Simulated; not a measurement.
## Run report: MoSe2, band-structure calculation

MoSe2 (3 atoms in the cell), computed with DFT, r2SCAN, plane waves, PAW, no spin polarisation.

The structure derives from a Materials Project entry. The geometry comes from this level: r2scan-rvv10. Figures and captions count atoms from 1; the log counts them from 0 in places.

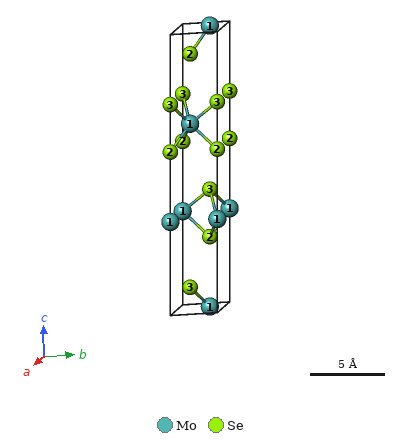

*The structure as given in the input (ball-and-stick view of the cell 3 times as large as that of the calculation, set on its symmetry axes, seen slightly off an axis; atoms are numbered from 1 in the order of the input).*

Near neighbours in the crystal (not all of them lie inside the picture): Mo has 6 Se at 2.53 Å; Se has 3 Mo at 2.53 Å.

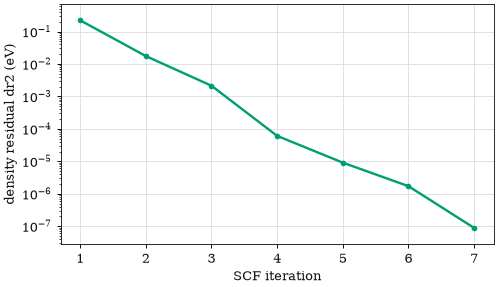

*Convergence of the self-consistent field: density residual dr2 against the SCF iteration.*

The residual falls at every step.

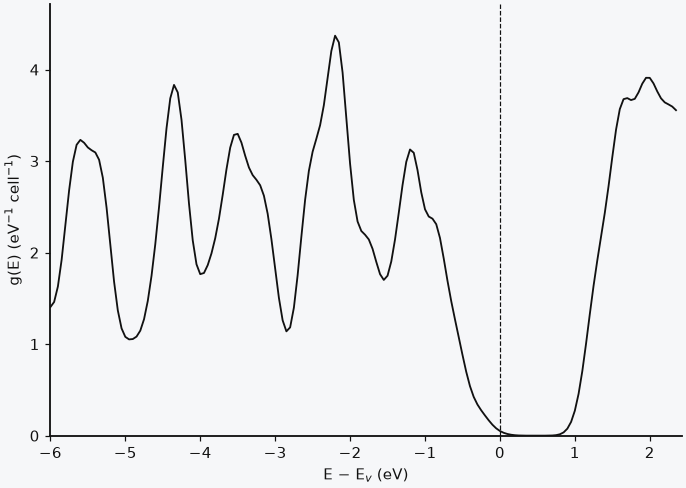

*Density of states (the curve is built from the levels of the k mesh with Gaussians 0.3 eV wide, which also blur the band edges), with energies from the valence-band top.*

There is a gap of 1.03 eV on the k-point mesh. The curves stop near 2.4 eV above the Fermi level, where the computed bands end. Small ripples come from the finite k-point mesh.

These pictures come from the run below.

### Input file
```yaml
crystal:
  lattice:
    - [1.6541570353, 0.9550280096, 6.5329615161]
    - [-1.6541570353, 0.9550280096, 6.5329615161]
    - [0.0, -1.9100560193, 6.5329615161]
  atoms:
    - { symbol: Mo, position: [0.6667997438, 0.6667997438, 0.6667997438] }
    - { symbol: Se, position: [0.4179202111, 0.4179202111, 0.4179202111] }
    - { symbol: Se, position: [0.2489470451, 0.2489470451, 0.2489470451] }
kpoints:
  mp_grid: { grid: [10, 10, 10] }
  band_path:
    path:
      - [0.0, 0.0, 0.0]
      - [-0.5, -0.5, -0.5]
      - [-0.5, -0.1809135792, -0.8190864208]
      - [-0.1809135792, 0.1809135792, -0.5]
      - [0.0, 0.0, -0.5]
      - [0.0, 0.3404567896, -0.3404567896]
      - [-0.3404567896, 0.0, -0.6595432104]
      - [-0.5, 0.0, -0.5]
      - [0.0, 0.1875, -0.1875]
      - [-0.1628222213, 0.1628222213, -0.5]
    npoints: 1
hamiltonian:
  xc: r2scan
scf:
  occupations: { method: fixed }
  n_extra_bands: 4
output:
  forces: true
  stress: true
  eigenvalues: true
```

Launched with:
```bash
dft run input.yaml --threads 2 --pin off --max-ram 2211MiB --backend cpu --events-out ev --progress --plain --runs-dir out
```

### What the program printed
```
basis.fft_grid_basis auto: the FFT boxes are laid along the combinations [[1, 0, -1], [0, 1, -1], [0, 0, 1]] of the cell's own vectors, 3.308, 3.308 and 6.806 Å long. The dense box has 25×25×50 points. Along the cell's own vectors, as sized, it would have 50×50×50, 4.00 times as many. Of the 6 symmetry operations that the crystal satisfies within crystal.symmetry.tolerance (time reversal apart; of a slab, those that keep its plane) the dense box along the cell's own vectors carries 6, and the one as laid loses 4 of those. basis.fft_grid_basis: typed keeps the cell's own vectors: state it where this run's energies or levels are differenced outside the engine with another run's, or held beside a run that keeps those vectors.
scf.n_extra_bands = 4 over 23 filled bands (N_el = 46.0): the run solves 27 bands
Engine: dft, aarch64-unknown-linux-gnu
Pseudopotentials: kind: paw
Pseudopotential: Mo, paw, valence charge 14, recommended cutoff 500 eV (meta_gga), Mo.paw
Pseudopotential: Se, paw, valence charge 16, recommended cutoff 500 eV (meta_gga), Se.paw
Functional definition: r2SCAN
  parameter k0 = 0.174
  parameter k1 = 0.065
  parameter a1 = 4.9479
  exchange = r2scan_x(k0 = k0, k1 = k1, a1 = a1)
  correlation = r2scan_c
Crystal: 3 atoms, lattice volume = 61.923 Å³
Basis set: ecut = 500 eV, 1535 PW (Γ), FFT grids on a1−a3, a2−a3, a3, exchange–correlation on 100×100×200 points (64 copies of the dense FFT grid, shifted against one another)
Bands: 27, of which v1, the nominal top of the filled ones, is band 23 counted from 1 (22 counted from 0)
Symmetry: 6 space group operations
Space group: R3m (ITA 160), of the structure as read, at distance tolerance 4.0e-5 Å
k-points: 116 of 1000 (time reversal used)
Non-local potential: Mo, projectors of the file, l = 0: 3, l = 1: 2, l = 2: 2, l = 3: 1
Non-local potential: Se, projectors of the file, l = 0: 2, l = 1: 2, l = 2: 3, l = 3: 1
PAW form: soft (Blöchl's): semilocal exchange-correlation on the pseudo side does not see the compensation charge
PAW frozen core: Mo, regenerated for the run's functional (the file was generated under x = pbe(κ = 0.804, μ = 0.2195149727645171), c = pbe(β = 0.06672455060314922))
PAW frozen core: Se, regenerated for the run's functional (the file was generated under x = pbe(κ = 0.804, μ = 0.2195149727645171), c = pbe(β = 0.06672455060314922))
PAW one-centre angular grid: Mo, 590 points (default); XC on 160 Gauss nodes
PAW one-centre angular grid: Se, 590 points (default); XC on 160 Gauss nodes
Initial density: superposition of atomic densities (neutral atoms: chi_scale 0, normalization atom), corrected by the library's trained network
Initial wavefunctions: pseudopotential atomic-orbital guess
Functional: x = r2scan, c = r2scan; τ floored in thin density (d = 2e-4 eV/Å³)
SCF iter   1: F=—  HF=-15926.066904 eV  |F-HF|=—  |Δ(HF+E_count)|=         —  Δρ=1.27e-2  dr2=2.21e-1  dr2_τ=3.39e-2  ethr=1.77e-3  ⟨swp⟩=4.7  Hψ=10936  notcnv=0  defer=201
preconditioner: auto → Resta (q_TF=auto, 2.596 Å⁻¹)  ε∞=6.9  [insulator: Δε(μ)=1.030 eV  Ē_g=8.248 eV  n_scr=22 (ndim 8)  ℏωp=20.0 eV  f_vac=0.057  ε∞_Penn≈6.9]
SCF iter   2: F=—  HF=-15926.080849 eV  |F-HF|=—  |Δ(HF+E_count)|=   1.39e-2  Δρ=5.21e-3  dr2=1.75e-2  dr2_τ=1.06e-2  ethr=4.81e-4  ⟨swp⟩=2.7  Hψ=5392  notcnv=0  defer=212
SCF iter   3: F=—  HF=-15926.081705 eV  |F-HF|=—  |Δ(HF+E_count)|=   8.56e-4  Δρ=2.89e-3  dr2=2.13e-3  dr2_τ=1.35e-4  ethr=3.80e-5  ⟨swp⟩=2.2  Hψ=4082  notcnv=0  defer=232
SCF iter   4: F=—  HF=-15926.083960 eV  |F-HF|=—  |Δ(HF+E_count)|=   2.26e-3  Δρ=2.77e-4  dr2=6.07e-5  dr2_τ=7.40e-6  ethr=4.62e-6  ⟨swp⟩=2.5  Hψ=4837  notcnv=0  defer=232
SCF iter   5: F=—  HF=-15926.083932 eV  |F-HF|=—  |Δ(HF+E_count)|=   2.82e-5  Δρ=1.25e-4  dr2=9.09e-6  dr2_τ=3.99e-7  ethr=1.32e-7  ⟨swp⟩=2.0  Hψ=5684  notcnv=0  defer=192
SCF iter   6: F=—  HF=-15926.083934 eV  |F-HF|=—  |Δ(HF+E_count)|=   2.38e-6  Δρ=3.83e-5  dr2=1.71e-6  dr2_τ=8.74e-8  ethr=1.98e-8  ⟨swp⟩=2.0  Hψ=3931  notcnv=0  defer=217
SCF iter   7: F=-15926.083935 eV  HF=-15926.083935 eV  |F-HF|=1.05e-8  |Δ(HF+E_count)|=   5.99e-7  Δρ=9.60e-6  dr2=8.86e-8  dr2_τ=1.92e-9  ethr=2.17e-10  ⟨swp⟩=6.0  Hψ=15546  notcnv=0
SCF 1 converged in 7 iterations: F = -15926.083935 eV  dr2 = 8.86e-8
  greatest PAW one-centre occupation: 1.000 electrons in one spin orbital (limit 2), on the Se atom at site 2 (counted from 0), in its partial waves of l = 2
NSCF: frozen V_eff on 10 k-points
SCF converged after 7 iterations
Free energy (F): -15926.083935 eV
Harris-Foulkes:  -15926.083935 eV  (|F-HF|=1.05e-8)
Internal energy: -15926.083935 eV  (E = F + TS)
E sigma→0 (E₀):  -15926.083935 eV
Fermi energy:    11.901689 eV
--- Per-component energies (eV) ---
  E_band       = -871.983862
  E_kinetic    = 678.980607
  E_local      = -6059.486230  (includes V_loc(G=0)·N_el)
  E_nonlocal   = -1047.491432
  E_hartree    = 2864.356402
  E_xc         = -375.988306
  E_vxc        = -468.763216  (∫ρ·V_xc dr)
  E_paw        = -7067.505866  (= ΣΔE_a)
  E_vpaw       = 268.823107  (= ΣTr[D̂ρ^β])
  E_aug_tail   = -0.000407  (compensation charges beyond the density's cutoff)
  E_vtau       = 27.236290  (kinetic-family band-sum trace: ∫τ·v_τ [+ j·A + Jᵃ·Aᵃ] dr)
  E_ewald      = -4915.197959
  E_core_change = -3.750744  (= ΣΔE_core)
  E_smearing   = -0.000000  (= −TS)
  E_closure    = -0.000000  (closes the sum)
  Σ components = -15926.083935   (vs F -15926.083935, Δ=0.00e0)
--- Forces (eV/Å), atoms counted from 1 ---
  atom   1  Mo     0.00000000     0.00000000    -0.00077198
  atom   2  Se     0.00000000     0.00000000    -0.04296226
  atom   3  Se     0.00000000    -0.00000000     0.04370412
  max |Σ_I F_I| component: 3.01e-5 eV/Å
--- Stress (GPa, compression-positive) ---
        1.246909       0.000000       0.000000
        0.000000       1.246909       0.000000
        0.000000       0.000000       1.127556
  P = ⅓ Tr σ = 1.2071 GPa (12.071 kbar)
--- Band table (eV; the first three rows and the last of 116) ---
  k-point 0: bands = ["-51.3117", "-36.7483", "-36.7483", "-36.7469", "-36.7469", "-36.7110", "-36.7110", "-36.7080", "-36.7080", "-36.6952", "-36.6908", "-24.7202", "-24.5485", "-24.5485", "-3.5071", "-2.0942", "5.2713", "9.1708", "9.1708", "10.1790", "10.1790", "10.8544", "10.9223", "14.4158", "14.4158", "14.7958", "14.7958"]
  k-point 1: bands = ["-51.3093", "-36.7483", "-36.7479", "-36.7469", "-36.7464", "-36.7111", "-36.7110", "-36.7081", "-36.7080", "-36.6950", "-36.6906", "-24.7143", "-24.5748", "-24.5545", "-3.3627", "-2.0294", "5.4508", "8.8245", "9.3122", "9.6051", "9.9482", "10.8332", "11.1585", "14.1663", "14.2438", "14.5655", "14.6496"]
  k-point 2: bands = ["-51.3032", "-36.7482", "-36.7469", "-36.7467", "-36.7453", "-36.7114", "-36.7112", "-36.7085", "-36.7082", "-36.6944", "-36.6900", "-24.6989", "-24.6431", "-24.5700", "-2.9577", "-1.8486", "5.9055", "8.0211", "8.6716", "9.4415", "9.6976", "10.6930", "10.8634", "13.3835", "14.1592", "14.4289", "15.0163"]
  k-point 115: bands = ["-51.3117", "-36.7483", "-36.7483", "-36.7469", "-36.7469", "-36.7110", "-36.7110", "-36.7079", "-36.7079", "-36.6951", "-36.6910", "-24.7203", "-24.5485", "-24.5485", "-3.2585", "-2.4745", "6.3224", "8.5244", "9.1534", "9.1534", "10.2087", "10.2087", "11.9017", "14.5299", "14.5299", "14.6503", "14.6503"]
```

### File bands.tsv
```
# k_distance	band_0	band_1	band_2	band_3	band_4	band_5	band_6	band_7	band_8	band_9	band_10	band_11	band_12	band_13	band_14	band_15	band_16	band_17	band_18	band_19	band_20	band_21	band_22	band_23	band_24	band_25	band_26
# fermi_ev = 11.901689
# lock_threshold_ev = 1e-6
# [0, 0, 0] at k_distance = 0.000000
# [-0.5, -0.5, -0.5] at k_distance = 0.480883
# [-0.5, -0.1809135792, -0.8190864208] at k_distance = 1.692908
# [-0.1809135792, 0.1809135792, -0.5] at k_distance = 2.026918
# [0, 0, -0.5] at k_distance = 2.714104
# [0, 0.3404567896, -0.3404567896] at k_distance = 3.380688
# [-0.3404567896, 0, -0.6595432104] at k_distance = 3.704684
# [-0.5, 0, -0.5] at k_distance = 4.310697
# [0, 0.1875, -0.1875] at k_distance = 4.988723
# [-0.1628222213, 0.1628222213, -0.5] at k_distance = 5.558516
# levels_relative_to = fermi_ev
# free_energy_ev = -15926.083935
# largest_residual_norms_ev = 5.230e-4 5.795e-4 6.563e-4 4.578e-4 5.539e-4 3.748e-4 3.904e-4 3.642e-4 4.815e-4 4.840e-4 3.997e-4 2.613e-4 2.719e-4 3.822e-4 6.425e-4 7.404e-4 1.236e-3 1.213e-3 1.636e-3 1.565e-3 1.294e-3 1.176e-3 1.197e-3 1.449e-3 1.201e-3 1.111e-3 1.792e-3
0.000000	-63.213351	-48.650020	-48.650020	-48.648577	-48.648577	-48.612640	-48.612640	-48.609676	-48.609676	-48.596921	-48.592503	-36.621906	-36.450199	-36.450199	-15.408809	-13.995842	-6.630431	-2.730896	-2.730896	-1.722685	-1.722685	-1.047262	-0.979361	2.514125	2.514125	2.894088	2.894088
0.480883	-63.213359	-48.650024	-48.650024	-48.648574	-48.648574	-48.612719	-48.612719	-48.609596	-48.609596	-48.596758	-48.592666	-36.621961	-36.450211	-36.450211	-15.160197	-14.376198	-5.579274	-3.377281	-2.748302	-2.748302	-1.692987	-1.692987	0.000000	2.628199	2.628199	2.748639	2.748639
1.692908	-63.185870	-48.647824	-48.646981	-48.645938	-48.645499	-48.614342	-48.613414	-48.611024	-48.610294	-48.594425	-48.590004	-36.658095	-36.615401	-36.552398	-13.176532	-13.080076	-5.703319	-5.209446	-4.550900	-4.075854	-3.585018	-2.620487	-0.440607	1.159181	2.290973	2.937389	4.187881
2.026918	-63.185870	-48.647824	-48.646981	-48.645938	-48.645499	-48.614342	-48.613414	-48.611024	-48.610294	-48.594425	-48.590004	-36.658095	-36.615401	-36.552398	-13.176532	-13.080076	-5.703319	-5.209446	-4.550900	-4.075854	-3.585018	-2.620487	-0.440607	1.159181	2.290973	2.937389	4.187881
2.714104	-63.188862	-48.650044	-48.648227	-48.645352	-48.643945	-48.613992	-48.613263	-48.611095	-48.610231	-48.594654	-48.590180	-36.719878	-36.559944	-36.512001	-13.488343	-13.180959	-6.423830	-5.339753	-4.613483	-3.434221	-2.168762	-1.240668	-1.135081	1.610581	1.935052	3.601800	3.684507
3.380688	-63.185813	-48.647766	-48.647016	-48.645850	-48.645586	-48.614343	-48.613418	-48.611025	-48.610298	-48.594423	-48.589996	-36.656134	-36.618183	-36.552252	-13.175842	-13.071347	-5.710330	-5.189596	-4.600490	-4.082302	-3.523309	-2.662667	-0.427598	1.134673	2.295204	2.921412	4.204295
3.704684	-63.185813	-48.647766	-48.647016	-48.645850	-48.645586	-48.614343	-48.613418	-48.611025	-48.610298	-48.594423	-48.589996	-36.656134	-36.618183	-36.552252	-13.175842	-13.071347	-5.710330	-5.189596	-4.600490	-4.082302	-3.523309	-2.662667	-0.427598	1.134673	2.295204	2.921412	4.204295
4.310697	-63.188863	-48.650023	-48.648250	-48.645349	-48.643949	-48.614041	-48.613405	-48.611046	-48.610088	-48.594583	-48.590249	-36.719877	-36.559943	-36.511993	-13.394591	-13.287215	-6.291329	-5.512195	-4.292608	-3.350691	-2.729644	-1.346208	-1.076717	1.566347	2.076026	3.182526	4.047747
4.988723	-63.195356	-48.649471	-48.647979	-48.646991	-48.645614	-48.613620	-48.613142	-48.610646	-48.610155	-48.595271	-48.590816	-36.630523	-36.576411	-36.515343	-14.140105	-13.410334	-5.600924	-4.465651	-4.315908	-3.416006	-2.447818	-1.516551	-1.130363	1.019459	1.904444	2.533359	3.920884
5.558516	-63.185803	-48.647752	-48.647024	-48.645815	-48.645621	-48.614337	-48.613421	-48.611024	-48.610304	-48.594426	-48.589991	-36.655543	-36.618959	-36.552220	-13.181494	-13.063263	-5.710659	-5.210012	-4.624544	-4.040380	-3.502953	-2.668677	-0.428987	1.123818	2.274174	2.896583	4.212592
```

### Summary

```tsv
quantity	value
outcome	converged
space group (tolerance 0.01 Å)	R3m (160)
electrons treated	46
free energy	−15926.0839 eV
Fermi energy	11.902 eV
gap on the k-point mesh	1.03 eV
pressure	1.21 GPa
largest force (length of the vector)	0.044 eV/Å
hardware	2 threads of Arm Neoverse V1, 24 GiB of memory available, shared host
wall time	24 s (CPU time 47 s)
peak memory	0.54 GiB
```
